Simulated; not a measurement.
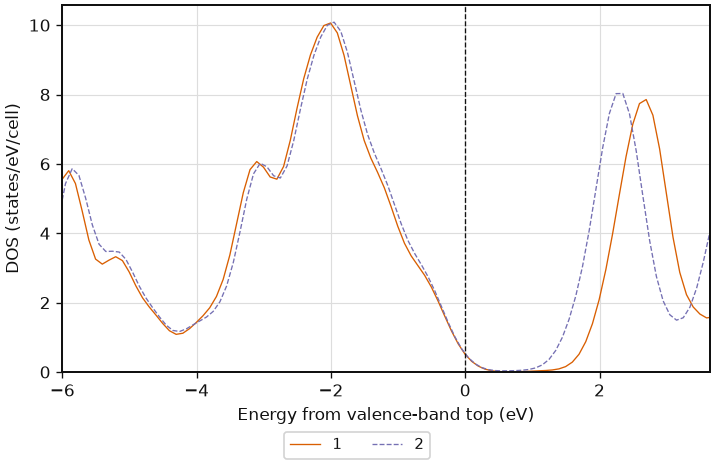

Total densities of states of InSe, space group P-6m2 (No. 187), 8 atoms in the cell (a = 4.047 Å, c = 18.052 Å (hexagonal axes)), by two methods on the same cell. The DOS curves are built from the levels of the k mesh with Gaussians 0.55 eV wide, which also blur the band edges; ripples of that width can come from the mesh. Each is counted from its own valence-band top.

Q: Which curve is which? The methods: PBEsol, r2SCAN.

A: 1 is r2SCAN; 2 is PBEsol. r2SCAN gives a gap of 1.14 eV and PBEsol gives a gap of 0.64 eV.

Settings. r2SCAN: built-in PAW, no spin polarisation, no spin-orbit coupling, 8×8×2 k mesh, 500 eV cutoff, Fermi-Dirac smearing of 0.05 eV. PBEsol: built-in PAW, no spin polarisation, no spin-orbit coupling, 8×8×2 k mesh, 420 eV cutoff, Fermi-Dirac smearing of 0.05 eV.

Gaps are the smallest over all k points computed. Spin-orbit coupling is left out, which matters for In and Se. The PAW data sets were made with another functional. LDA, GGA and most meta-GGA functionals understate gaps. Most measured crystals of this composition in the Crystallography Open Database have another space group (No. 160).

Wall-clock times with 8 atoms in the input: PBEsol band structure, 89 s on 4 threads of Arm Neoverse V1; r2SCAN band structure, 2.4 min on 4 threads of Intel Xeon at 2.5 GHz (Skylake/Cascade Lake). Each time covers all that its run computed. The hosts were shared with other jobs. The program was a development build.
